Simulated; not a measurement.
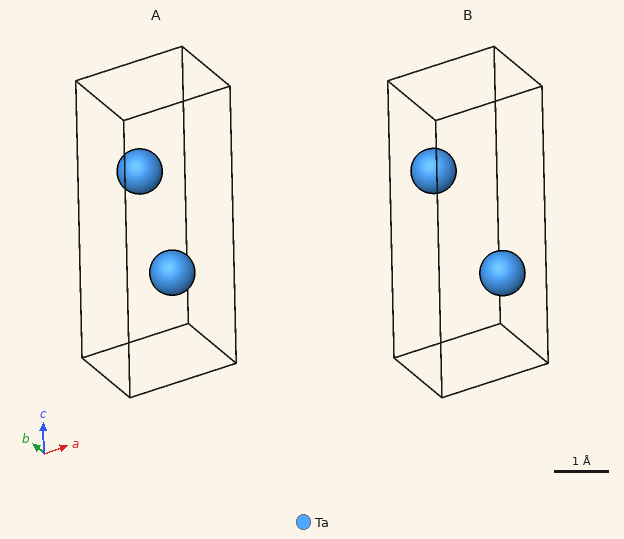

Two geometries of crystalline Ta (set up in P-1), drawn at one scale. One is the start of a relaxation, the other its converged end. The picture is a ball-and-stick view of the cell of the calculation, reduced to other axes, seen slightly off an axis. Lengths and directions refer to the drawn axes.

The calculation used an electronic-structure code, DFT PBEsol, scalar-relativistic, plane waves, PAW. Set-up: plane-wave cutoff 420 eV; k-point mesh 12 × 12 × 8; occupations gaussian; smearing width 0.15 eV; no spin polarisation; atoms relaxed in a fixed cell; force threshold 0.01 eV/Å; at most 80 steps.

Question: Which one is relaxed?

Answer: Structure A is the relaxed one. Case: all atoms moved at random, sigma 0.4 Å for each component, cell strained at random, sigma 0.06; relaxed back. The largest moves, 0.34 Å, are those of Ta atoms. The cell doesn't change. Near-neighbour distances that change, for instance: Ta–Ta 3.407 → 3.008 Å, Ta–Ta 3.684 → 3.379 Å, Ta–Ta 3.348 → 3.045 Å, Ta–Ta 2.734 → 3.011 Å. The space group stays P-1 (No. 2). The energy falls by 185 meV per atom in 3 accepted moves (4 points after the start). Largest force component: 0.83 eV/Å at the start, 0.0076 eV/Å at the end. The line search rejected the trial step at point 3 of the run, counted from 0.

The PBEsol relaxation behind this (2 atoms in its input) took 35 s (wall time) on 2 threads of Intel Xeon Platinum 8488C (Sapphire Rapids), with a peak memory of 0.66 GiB. Launch command: `dft run input.yaml --threads 2 --pin off --max-ram 5120MiB --backend cpu --events-out ev --progress --plain --runs-dir out`. The host was shared, so the time is rough. The program was a development build.
